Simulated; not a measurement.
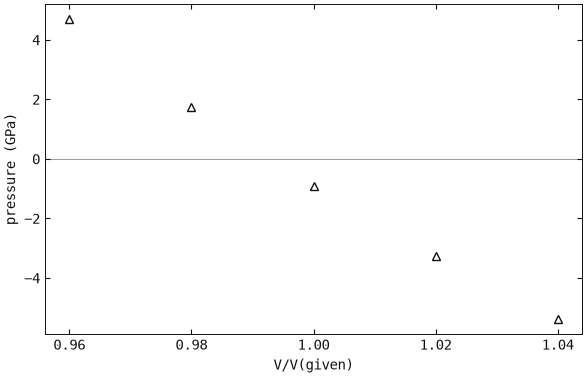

The picture above shows the pressure against V/V(given) for ZnO, space group F-43m (No. 216).

Cell as given: a = 3.273 Å, b = 3.273 Å, c = 3.273 Å, α = 60.00°, β = 60.00°, γ = 60.00°; 2 atoms.

How it was computed, with an electronic-structure code: periodic Kohn-Sham DFT of a crystal at fixed atoms, scaled to the stated factor times the given cell; pressure positive in compression. Level: PBE.

- method: frozen-core PAW
- relativity: scalar
- k mesh: 9×9×9
- occupations: Fermi–Dirac
- smearing width: 0.02 eV
- wave cutoff: 420 eV
- PAW set: soft_2

V(given) is 12.40 Å³/atom.

Tabulate the plotted points.

```tsv
V/V(given)	pressure (GPa)
0.96	4.7
0.98	1.8
1.00	-0.9
1.02	-3.3
1.04	-5.4
```

Run times: 5 timed runs behind this (inputs of 2 atoms) needed 2.1 to 16 s of wall time each (median 2.3 s), on one thread (processor not recorded). The program was a development build.
